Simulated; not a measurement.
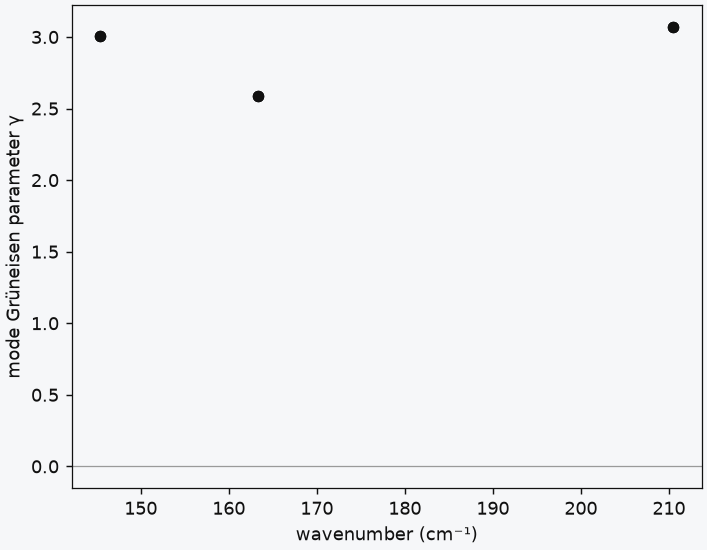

The figure shows the mode Grüneisen parameters against frequency.

How it was computed, with an electronic-structure code: mode Grüneisen parameters, minus d ln(frequency) over d ln(volume), from cells at 0.98 and 1.02 times the rest volume with shape and atoms relaxed, modes matched by rank; plane waves with PAW datasets, Γ-centred k mesh. Level: PBEsol, no spin polarisation.

Q: For which of these solids was it computed?
A. NbRu₃, Pm-3m (No. 221), 14.3 Å³/atom
B. NaHg₂, P6/mmm (No. 191), 23.3 Å³/atom
C. TaAl₃, I4/mmm (No. 139), 15.6 Å³/atom

A: A, NbRu₃: modes from 145.4 to 210.5 cm⁻¹. The others give: TaAl₃, modes from 163.6 to 359.4 cm⁻¹; NaHg₂, modes from 30.5 to 132.1 cm⁻¹.

For NaHg₂, limits of the calculation: metal sensitive to the k mesh.

For NbRu₃, limits of the calculation: metal sensitive to the k mesh.

For TaAl₃, limits of the calculation: metal sensitive to the k mesh.

Timing: 18 timed runs behind this took 9.1 s to 7.4 min of wall time each (median 2.7 min), on one thread of Arm Neoverse V1 or Arm Neoverse V2. The hosts were shared with other jobs. The program was a development build.
